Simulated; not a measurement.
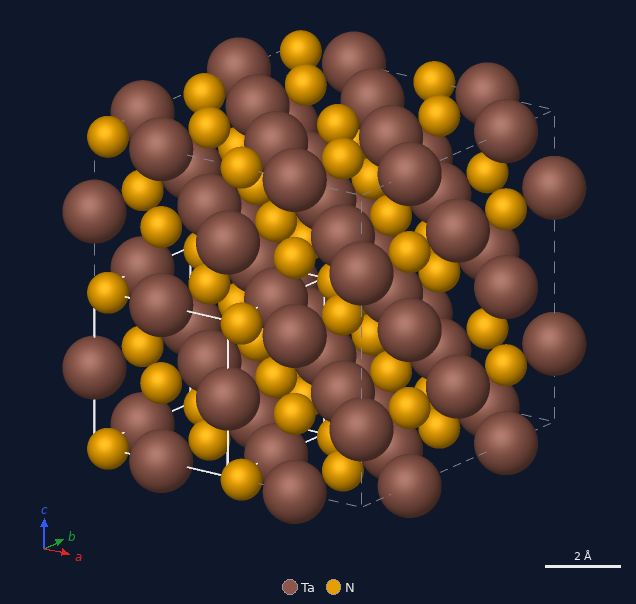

Shown here is a spheres-only view of the crystal, taken from a general direction. One simulation cell is drawn solid; the view covers 2×2×2 cells.

The run was set up as follows:
```yaml
crystal:
  lattice:
    - [4.4172695572, 0.0, 0.0]
    - [0.0, -4.4172695572, 0.0]
    - [0.0, 0.0, -4.4172695572]
  atoms:
    - { symbol: Ta, position: [0.5, 0.0, 0.0] }
    - { symbol: Ta, position: [0.0, 0.5, 0.0] }
    - { symbol: Ta, position: [0.0, 0.0, 0.5] }
    - { symbol: Ta, position: [0.5, 0.5, 0.5] }
    - { symbol: "N", position: [0.1018728864, 0.0, 0.0] }
    - { symbol: "N", position: [0.5, 0.5, 0.0] }
    - { symbol: "N", position: [0.5, 0.0, 0.5] }
    - { symbol: "N", position: [0.0, 0.5, 0.5] }
basis:
  ecutwfc: 420
kpoints:
  mp_grid: { grid: [14, 14, 14] }
hamiltonian:
  xc: pbe
scf:
  occupations: { method: gaussian, width: 0.15 }
output:
  forces: true
  stress: true
  eigenvalues: true
```
Run as:
```sh
dft run input.yaml --threads 1 --pin off --max-ram 2560MiB --backend cpu --events-out ev --progress --plain --runs-dir out
```

Setup: DFT PBE, scalar-relativistic, plane waves, PAW; an energy cutoff of 420 eV, k-grid 14×14×14, Gaussian smearing of 0.15 eV, no spin polarisation.

What does the calculation say: metal or gapped?

Answer. No gap: in this calculation bands cross the Fermi level.

Give the pressure and its sign.

Answer. The computed pressure is 9.5 GPa (compressed: it would expand). The stress isn't hydrostatic: its largest component is 29.7 GPa in size.

Starting structure: a structure as deposited in the Crystallography Open Database. The cell was then strained or its atoms displaced on purpose. The program was used for an electronic-structure calculation on it.

At this level of theory the run's own cell isn't at rest (compressed, at 10 GPa and forces up to 9.1 eV/Å), so its distances can differ from those at equilibrium, the more so the softer the solid.

Time and hardware: the PBE single point behind this (8 atoms in its input) took 27 s of wall time on one thread of AMD EPYC 9R45 (Zen 5), with a peak memory of 0.94 GiB. The host was shared, so the time is rough. The program was a development build.
